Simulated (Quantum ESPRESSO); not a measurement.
# Electronic-structure run of Pt (part 2 of 2)

The same run, continued: Pt (Fm-3m, 1 atom in the cell); Kohn-Sham DFT of a periodic cell, PBE, PseudoDojo 0.4.1 SR PBE standard, no spin polarisation (Quantum ESPRESSO 7.5); cutoff 1142.88 eV, 12×12×12 k-mesh, fermi-dirac of 0.05 eV. The structure derives from an entry of the Crystallography Open Database.

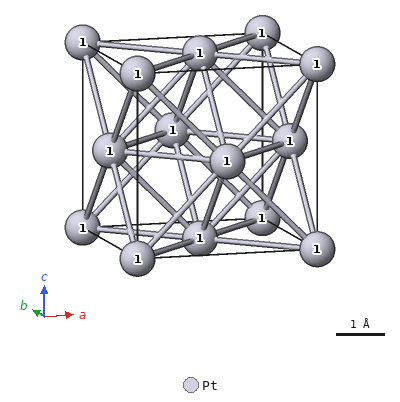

Figure 1. The structure as given in the input (ball-and-stick view of the cell 4 times as large as that of the calculation, set on its symmetry axes, seen slightly off an axis; atoms are numbered from 1 in the order of the input). An atom can appear more than once, as a periodic image.

What the program printed, continued
```
   -75.0221 -29.2630 -29.0813 -29.0767  16.7210  17.9443  20.3779  21.7295
    22.4852  23.1128  37.8085  39.5831  40.4508  43.3031  44.6842

          k = 0.4714 0.1179-0.1179 (  1319 PWs)   bands (ev):

   -75.0160 -29.3252 -29.1167 -29.0892  17.1419  18.0697  20.1186  21.6136
    23.6227  24.2895  34.2408  38.9579  39.0269  43.0819  47.3562

          k =-0.1768-0.5303 0.5303 (  1318 PWs)   bands (ev):

   -75.0118 -29.3597 -29.1585 -29.0901  17.3188  18.4755  20.0444  21.3872
    23.7613  26.6254  30.9809  37.6634  39.1712  42.4021  50.2515

          k =-0.1179-0.4714 0.4714 (  1316 PWs)   bands (ev):

   -75.0105 -29.3586 -29.1945 -29.0791  17.5433  18.7322  20.0490  21.1952
    23.3566  28.3370  29.4185  36.4234  40.4016  41.7147  50.8647

          k =-0.0589-0.4125 0.4125 (  1322 PWs)   bands (ev):

   -75.0125 -29.3322 -29.2051 -29.0591  17.8210  18.9454  19.6123  21.0913
    22.5980  26.7018  32.1892  35.7156  41.3245  42.4656  48.3556

          k = 0.0000-0.3536 0.3536 (  1320 PWs)   bands (ev):

   -75.0173 -29.3059 -29.1686 -29.0354  17.7422  18.9439  19.3372  21.0207
    21.8530  25.4562  34.3286  36.5872  41.2297  44.8800  46.1631

          k = 0.4714 0.0000-0.0000 (  1331 PWs)   bands (ev):

   -75.0173 -29.3060 -29.1003 -29.1003  16.7758  17.5466  21.4636  22.5611
    22.5611  23.1487  38.0241  38.0241  38.7373  42.5580  44.6626

          k = 0.5303 0.0589-0.0589 (  1323 PWs)   bands (ev):

   -75.0126 -29.3496 -29.1278 -29.1151  16.8761  17.4078  21.6066  22.6657
    23.6159  24.1390  35.1682  37.1151  37.3388  43.4952  45.7538

          k =-0.1179-0.5893 0.5893 (  1325 PWs)   bands (ev):

   -75.0091 -29.3660 -29.1728 -29.1174  17.0500  17.6342  21.2021  22.4276
    23.8417  26.6290  32.0510  35.9743  37.1914  43.8814  47.6589

          k =-0.0589-0.5303 0.5303 (  1321 PWs)   bands (ev):

   -75.0078 -29.3442 -29.2301 -29.1064  17.3238  18.1426  20.6189  22.1149
    23.5122  29.3121  29.7524  34.5094  38.3532  43.3613  50.1336

          k =-0.0000-0.4714 0.4714 (  1316 PWs)   bands (ev):

   -75.0091 -29.2878 -29.2860 -29.0851  17.7125  18.6930  19.8778  21.6956
    22.9523  27.9146  32.3666  33.2988  40.2939  42.4442  50.0326

          k = 0.5893 0.0000-0.0000 (  1330 PWs)   bands (ev):

   -75.0093 -29.3851 -29.1327 -29.1327  16.6278  17.1083  23.4756  23.6132
    23.6132  23.7569  34.6287  35.8429  35.8429  43.2573  46.2795

          k =-0.0589-0.6482 0.6482 (  1323 PWs)   bands (ev):

   -75.0071 -29.3983 -29.1548 -29.1373  16.6634  17.1153  22.8756  23.3084
    23.9551  26.0931  32.5515  35.0268  35.6041  44.0842  46.7466

          k = 0.0000-0.5893 0.5893 (  1320 PWs)   bands (ev):

   -75.0065 -29.3785 -29.1955 -29.1277  16.9343  17.4799  21.7976  22.8890
    23.7794  28.3469  30.7974  34.2197  36.5614  44.4181  47.8628

          k =-0.7071 0.0000 0.0000 (  1298 PWs)   bands (ev):

   -75.0063 -29.4136 -29.1445 -29.1445  16.4954  16.9553  23.5996  24.0852
    24.0852  25.3456  32.4608  34.9744  34.9744  43.6775  46.8716

          k = 0.2357 0.1179 0.0000 (  1336 PWs)   bands (ev):

   -75.0371 -29.1253 -29.0247 -28.9959  15.0628  18.9783  20.3090  20.5619
    21.2671  22.4339  39.4797  40.4056  42.8169  44.4692  47.6451

          k = 0.2946 0.1768-0.0589 (  1333 PWs)   bands (ev):

   -75.0296 -29.2180 -29.0562 -29.0107  16.0529  18.8323  20.0191  20.7385
    21.6053  23.0907  37.2623  40.3246  42.4811  43.9131  48.6199

          k = 0.3536 0.2357-0.1179 (  1321 PWs)   bands (ev):

   -75.0221 -29.3132 -29.0795 -29.0298  16.7422  19.3251  19.6250  20.5644
    22.4740  24.0420  34.1650  39.5433  41.1294  44.6108  47.7934

          k =-0.2946-0.4125 0.5303 (  1324 PWs)   bands (ev):

   -75.0165 -29.3832 -29.0929 -29.0465  16.8808  19.3330  20.2645  20.5018
    23.2517  25.2756  31.0520  38.9028  40.4735  43.0976  49.4703

          k =-0.2357-0.3536 0.4714 (  1328 PWs)   bands (ev):

   -75.0145 -29.4088 -29.0971 -29.0533  16.8765  19.2278  20.2730  20.9778
    23.5091  26.3816  29.2169  38.6746  40.4320  42.1580  50.6920

          k = 0.3536 0.1179 0.0000 (  1325 PWs)   bands (ev):

   -75.0268 -29.2227 -29.0710 -29.0410  16.3735  18.3271  20.0587  21.4451
    21.6658  23.0990  38.3221  39.9921  41.6837  43.1309  46.6778

          k = 0.4125 0.1768-0.0589 (  1321 PWs)   bands (ev):

   -75.0201 -29.2935 -29.1068 -29.0583  17.1306  18.3490  19.6348  21.4308
    22.5563  24.1255  35.4340  38.9382  40.2716  43.9986  47.1524

          k =-0.2357-0.4714 0.5893 (  1318 PWs)   bands (ev):

   -75.0145 -29.3490 -29.1363 -29.0737  17.3895  18.7876  19.5262  21.1984
    23.3461  25.6650  32.1629  38.5979  39.1135  43.2584  48.8097

          k =-0.1768-0.4125 0.5303 (  1323 PWs)   bands (ev):

   -75.0118 -29.3735 -29.1586 -29.0771  17.4840  18.7803  20.0346  20.9758
    23.4765  27.7357  29.4087  38.0273  39.0404  42.5233  49.8158

          k =-0.1179-0.3536 0.4714 (  1321 PWs)   bands (ev):

   -75.0125 -29.3622 -29.1673 -29.0666  17.5988  18.8365  19.9166  20.9423
    23.0998  26.9586  30.6665  37.3125  39.7611  42.9637  48.9522

          k =-0.0589-0.2946 0.4125 (  1325 PWs)   bands (ev):

   -75.0166 -29.3228 -29.1532 -29.0471  17.6249  19.0632  19.1422  21.1121
    22.3481  25.4693  33.5274  37.3411  40.4419  44.6412  46.8433

          k = 0.0000-0.2357 0.3536 (  1324 PWs)   bands (ev):

   -75.0228 -29.2707 -29.1124 -29.0261  17.0474  18.6404  19.5848  21.3014
    21.5076  24.2151  36.0108  38.5056  41.3124  44.4617  47.2215

          k = 0.4714 0.1179-0.0000 (  1316 PWs)   bands (ev):

   -75.0166 -29.3120 -29.1170 -29.0917  17.0716  17.7335  20.4428  22.5547
    22.5898  24.0584  36.1902  37.5951  39.0971  44.5048  44.8819

          k =-0.1768-0.5303 0.6482 (  1325 PWs)   bands (ev):

   -75.0118 -29.3447 -29.1571 -29.1057  17.3317  17.8832  20.2432  22.2641
    23.4311  25.7919  33.2797  36.7129  37.8963  44.3992  47.1469

          k =-0.1179-0.4714 0.5893 (  1322 PWs)   bands (ev):

   -75.0091 -29.3474 -29.2038 -29.1068  17.5340  18.2934  20.0335  21.8689
    23.6015  28.1789  30.4823  35.9016  37.7922  43.9000  49.3169

          k =-0.0589-0.4125 0.5303 (  1317 PWs)   bands (ev):

   -75.0091 -29.3224 -29.2431 -29.0934  17.8733  18.6039  19.6909  21.5601
    23.2328  28.2964  31.0080  34.6583  38.9445  43.6117  49.1323

          k =-0.0000-0.3536 0.4714 (  1325 PWs)   bands (ev):

   -75.0118 -29.3142 -29.2245 -29.0709  18.2305  18.7779  19.0592  21.4625
    22.6331  26.8028  33.3407  34.4761  40.0860  43.9939  47.5511

          k =-0.1179-0.5893 0.7071 (  1319 PWs)   bands (ev):

   -75.0091 -29.3739 -29.1506 -29.1308  16.9084  17.3313  21.6989  23.1696
    23.6106  25.7517  33.5435  35.5066  36.4161  44.5685  46.2726

          k =-0.0589-0.5303 0.6482 (  1317 PWs)   bands (ev):

   -75.0071 -29.3678 -29.1917 -29.1331  17.1268  17.6040  21.2000  22.6772
    23.8773  28.0541  31.4131  34.5435  36.2405  45.2045  47.6558

          k =-0.0000-0.4714 0.5893 (  1318 PWs)   bands (ev):

   -75.0071 -29.3308 -29.2450 -29.1183  17.4727  18.1590  20.4051  22.1048
    23.6237  29.5820  30.4750  33.5641  37.4035  44.5901  49.9781

          k =-0.7071 0.1179-0.0000 (  1320 PWs)   bands (ev):

   -75.0063 -29.3959 -29.1628 -29.1454  16.7662  17.1901  22.4284  23.1911
    24.0861  27.1990  31.7878  34.6606  35.3221  44.9089  46.7791

          k =-0.2357-0.4714 0.7071 (  1329 PWs)   bands (ev):

   -75.0146 -29.3199 -29.1626 -29.0764  17.8504  18.2692  19.2412  22.0125
    22.5546  25.5765  34.2696  36.3398  39.3424  45.7762  45.8972

          k =-0.1768-0.4125 0.6482 (  1322 PWs)   bands (ev):

   -75.0105 -29.3326 -29.2041 -29.0954  18.0751  18.5188  19.1821  21.7153
    23.2104  27.2522  32.0045  35.6120  38.2984  44.8030  47.7783

          k =-0.1179-0.3536 0.5893 (  1312 PWs)   bands (ev):

   -75.0091 -29.3357 -29.2195 -29.1037  18.2193  18.3222  19.5163  21.4746
    23.4547  29.2054  29.6388  35.8685  37.6213  44.4018  48.7231

          k =-0.1179-0.4714 0.7071 (  1326 PWs)   bands (ev):

   -75.0085 -29.3425 -29.1992 -29.1256  17.6262  17.9890  20.0002  22.3343
    23.6037  27.5904  32.6010  34.4282  36.8014  46.6679  46.6782

          k =-0.0589-0.4125 0.6482 (  1320 PWs)   bands (ev):

   -75.0071 -29.3166 -29.2451 -29.1330  17.8459  18.4240  19.6335  21.7996
    23.8455  29.6124  31.0187  33.6902  36.3353  46.2477  48.4981

          k = 0.0000-0.3536 0.5893 (  1323 PWs)   bands (ev):

   -75.0078 -29.2969 -29.2653 -29.1198  18.1181  18.7879  19.0436  21.6644
    23.5993  28.7617  32.6483  32.7785  37.1654  45.9317  47.9506

          k =-0.7071 0.2357 0.0000 (  1312 PWs)   bands (ev):

   -75.0063 -29.3471 -29.2126 -29.1471  17.4437  17.8869  20.5597  22.2098
    24.0879  29.6065  30.9763  33.6295  35.5799  46.9626  47.9823

          k =-0.7071 0.3536 0.0000 (  1316 PWs)   bands (ev):

   -75.0063 -29.2801 -29.2801 -29.1479  17.9121  19.0230  19.0230  21.5794
    24.0888  30.6994  31.8610  31.8610  35.6234  47.9986  47.9986

     the Fermi energy is    23.6058 ev

!    total energy              =    -261.18437790 Ry
     estimated scf accuracy    <          2.0E-11 Ry
     smearing contrib. (-TS)   =      -0.00113880 Ry
     internal energy E=F+TS    =    -261.18323910 Ry

     The total energy is F=E-TS. E is the sum of the following terms:
     one-electron contribution =     -51.22784256 Ry
     hartree contribution      =      38.06940187 Ry
     xc contribution           =     -47.58360661 Ry
     ewald contribution        =    -200.44119180 Ry

     convergence has been achieved in   8 iterations

     Forces acting on atoms (cartesian axes, Ry/au):

     atom    1 type  1   force =     0.00000000    0.00000000    0.00000000

     Total force =     0.000000     Total SCF correction =     0.000000

     Computing stress (Cartesian axis) and pressure

          total   stress  (Ry/bohr**3)                   (kbar)     P=       96.57
   0.00065645   0.00000000   0.00000000           96.57        0.00        0.00
   0.00000000   0.00065645   0.00000000            0.00       96.57        0.00
   0.00000000   0.00000000   0.00065645            0.00        0.00       96.57

=------------------------------------------------------------------------------=
   JOB DONE.
=------------------------------------------------------------------------------=
```

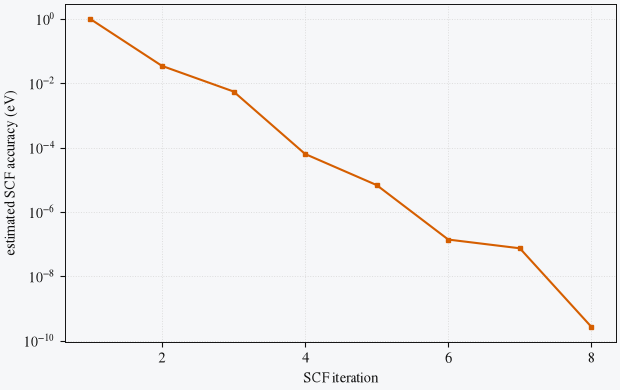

Figure 2. Convergence of the self-consistent field: estimated SCF accuracy against the iteration. The field takes 8 iterations in all.

This output came from the following input.

The input
```
&CONTROL
  calculation = 'scf'
  prefix = 'pwscf'
  outdir = './tmp'
  pseudo_dir = './pseudo'
  tprnfor = .true.
  tstress = .true.
  disk_io = 'low'
/
&SYSTEM
  ibrav = 0
  nat = 1
  ntyp = 1
  ecutwfc = 84
  nbnd = 15
  occupations = 'smearing'
  smearing = 'fd'
  degauss = 0.00367493
/
&ELECTRONS
  conv_thr = 2d-10
  electron_maxstep = 120
  mixing_beta = 0.5
/
ATOMIC_SPECIES
Pt   195.0840 Pt.upf
CELL_PARAMETERS bohr
   0.0000000000    3.7055639578    3.7055639578
   3.7055639578    0.0000000000    3.7055639578
   3.7055639578    3.7055639578    0.0000000000
ATOMIC_POSITIONS bohr
Pt     0.0000000000    0.0000000000    0.0000000000
K_POINTS automatic
12 12 12 0 0 0
```

File bands.in
```
&CONTROL
  calculation = 'bands'
  prefix = 'pwscf'
  outdir = './tmp'
  pseudo_dir = './pseudo'
  disk_io = 'low'
  verbosity = 'high'
/
&SYSTEM
  ibrav = 0
  nat = 1
  ntyp = 1
  ecutwfc = 84
  nbnd = 15
  occupations = 'smearing'
  smearing = 'fd'
  degauss = 0.00367493
/
&ELECTRONS
  conv_thr = 1d-08
  electron_maxstep = 120
  mixing_beta = 0.5
  diago_full_acc = .true.
  startingwfc = 'random'
/
ATOMIC_SPECIES
Pt   195.0840 Pt.upf
CELL_PARAMETERS bohr
   0.0000000000    3.7055639578    3.7055639578
   3.7055639578    0.0000000000    3.7055639578
   3.7055639578    3.7055639578    0.0000000000
ATOMIC_POSITIONS bohr
Pt     0.0000000000    0.0000000000    0.0000000000
K_POINTS crystal
60
 0.0000000000  0.0000000000  0.0000000000 1
 0.0625000000  0.0000000000  0.0625000000 1
 0.1250000000  0.0000000000  0.1250000000 1
 0.1875000000  0.0000000000  0.1875000000 1
 0.2500000000  0.0000000000  0.2500000000 1
 0.3125000000  0.0000000000  0.3125000000 1
 0.3750000000  0.0000000000  0.3750000000 1
 0.4375000000  0.0000000000  0.4375000000 1
 0.5000000000  0.0000000000  0.5000000000 1
 0.5000000000  0.0625000000  0.5625000000 1
 0.5000000000  0.1250000000  0.6250000000 1
 0.5000000000  0.1875000000  0.6875000000 1
 0.5000000000  0.2500000000  0.7500000000 1
 0.4375000000  0.3125000000  0.7500000000 1
 0.3750000000  0.3750000000  0.7500000000 1
 0.3375000000  0.3375000000  0.6750000000 1
 0.3000000000  0.3000000000  0.6000000000 1
 0.2625000000  0.2625000000  0.5250000000 1
 0.2250000000  0.2250000000  0.4500000000 1
 0.1875000000  0.1875000000  0.3750000000 1
 0.1500000000  0.1500000000  0.3000000000 1
 0.1125000000  0.1125000000  0.2250000000 1
 0.0750000000  0.0750000000  0.1500000000 1
 0.0375000000  0.0375000000  0.0750000000 1
 0.0000000000  0.0000000000  0.0000000000 1
 0.0625000000  0.0625000000  0.0625000000 1
 0.1250000000  0.1250000000  0.1250000000 1
 0.1875000000  0.1875000000  0.1875000000 1
 0.2500000000  0.2500000000  0.2500000000 1
 0.3125000000  0.3125000000  0.3125000000 1
 0.3750000000  0.3750000000  0.3750000000 1
 0.4375000000  0.4375000000  0.4375000000 1
 0.5000000000  0.5000000000  0.5000000000 1
 0.5250000000  0.4500000000  0.5250000000 1
 0.5500000000  0.4000000000  0.5500000000 1
 0.5750000000  0.3500000000  0.5750000000 1
 0.6000000000  0.3000000000  0.6000000000 1
 0.6250000000  0.2500000000  0.6250000000 1
 0.5833333333  0.2500000000  0.6666666667 1
 0.5416666667  0.2500000000  0.7083333333 1
 0.5000000000  0.2500000000  0.7500000000 1
 0.5000000000  0.2857142857  0.7142857143 1
 0.5000000000  0.3214285714  0.6785714286 1
 0.5000000000  0.3571428571  0.6428571429 1
 0.5000000000  0.3928571429  0.6071428571 1
 0.5000000000  0.4285714286  0.5714285714 1
 0.5000000000  0.4642857143  0.5357142857 1
 0.5000000000  0.5000000000  0.5000000000 1
 0.4821428571  0.4821428571  0.5357142857 1
 0.4642857143  0.4642857143  0.5714285714 1
 0.4464285714  0.4464285714  0.6071428571 1
 0.4285714286  0.4285714286  0.6428571429 1
 0.4107142857  0.4107142857  0.6785714286 1
 0.3928571429  0.3928571429  0.7142857143 1
 0.3750000000  0.3750000000  0.7500000000 1
 0.6250000000  0.2500000000  0.6250000000 1
 0.5937500000  0.1875000000  0.5937500000 1
 0.5625000000  0.1250000000  0.5625000000 1
 0.5312500000  0.0625000000  0.5312500000 1
 0.5000000000  0.0000000000  0.5000000000 1
```

Launched with:
```bash
OMP_NUM_THREADS=1 pw.x -in pw.in > pw.out
OMP_NUM_THREADS=1 pw.x -in bands.in > bands.out
```

Key numbers

```json
{"quantity": "outcome", "value": "converged"}
{"quantity": "space group (tolerance 0.01 Å)", "value": "Fm-3m (225)"}
{"quantity": "electrons treated", "value": "18"}
{"quantity": "free energy", "value": "−3553.5945 eV"}
{"quantity": "Fermi energy", "value": "23.606 eV"}
{"quantity": "gap on the k-point mesh", "value": "none (metallic)"}
{"quantity": "pressure", "value": "9.66 GPa"}
{"quantity": "largest force (length of the vector)", "value": "under 0.001 eV/Å"}
{"quantity": "hardware", "value": "1 thread of Arm Neoverse V2, 24 GiB of memory available, shared host"}
{"quantity": "wall time", "value": "20 s"}
{"quantity": "peak memory", "value": "0.09 GiB"}
```

Remarks

Spin–orbit coupling is left out, which matters for Pt. The cell is under a pressure of 9.7 GPa at this level, so it is not at its volume of zero pressure.
